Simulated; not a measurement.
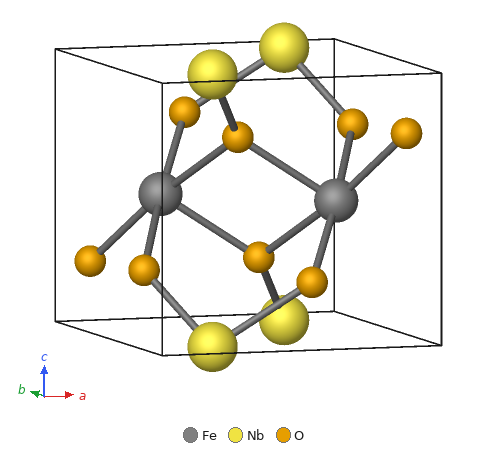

Figure: ball-and-stick view slightly off an axis. Atoms at the boundary of the simulation cell (the box) are drawn once for each face, edge or corner they touch.

```
CELL_PARAMETERS angstrom
4.96375 0.00000 0.00000
0.00000 5.57527 0.00000
-0.00483 0.00000 4.61076
ATOMIC_POSITIONS crystal
Fe 0.25000 0.66870 0.50000
Fe 0.75000 0.33130 0.50000
Nb 0.25000 0.18240 0.00000
Nb 0.75000 0.81760 0.00000
O 0.91900 0.11600 0.76700
O 0.58100 0.11600 0.23300
O 0.08100 0.88400 0.23300
O 0.41900 0.88400 0.76700
O 0.41800 0.38400 0.73800
O 0.08200 0.38400 0.26200
O 0.58200 0.61600 0.26200
O 0.91800 0.61600 0.73800
```

Setup: DFT, PAW plane waves, PBE+U; an energy cutoff of 420 eV, a 4×3×4 k-point mesh, Fermi-Dirac smearing of 0.014 eV, U_eff = 5.37 eV on Fe d, U_eff = 3.00 eV on Nb d, collinear spins.

> How large are the site moments, and how do they order?

In the lowest state found: antiferromagnetic (within this cell). Site moments: 1 Fe +3.9 μB and 1 Fe −3.9 μB. The net spin moment of the whole cell is 0.0 μB.

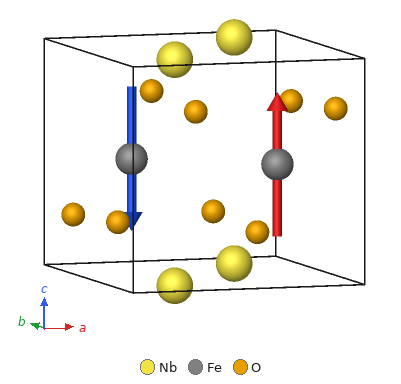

Arrows are the site magnetic moments above 0.25 μB (those induced on non-metal atoms are left out); longer means larger, and red and blue are up and down (without spin-orbit coupling the axis itself is arbitrary).

Where the cell comes from: a structure as deposited in the Crystallography Open Database, scaled to 98.3 % of the listed volume. No relaxation was applied. An electronic-structure calculation with the program was run on it.

At this level of theory the cell isn't at rest (compressed, at 14 GPa and force components up to 0.9 eV/Å), so its distances can differ from those at equilibrium, the more so the softer the solid, and its magnetic state may change on relaxation.

Run time: the run behind this (12 atoms in its input) needed 90 s of wall time on 2 threads of Intel Xeon Platinum 8559C (Emerald Rapids). The command was `dft run input.yaml --threads 2 --pin off --max-ram 5120MiB --backend cpu --events-out ev --progress --plain --runs-dir out`. The host was shared, so the time is rough. The program was a development build.
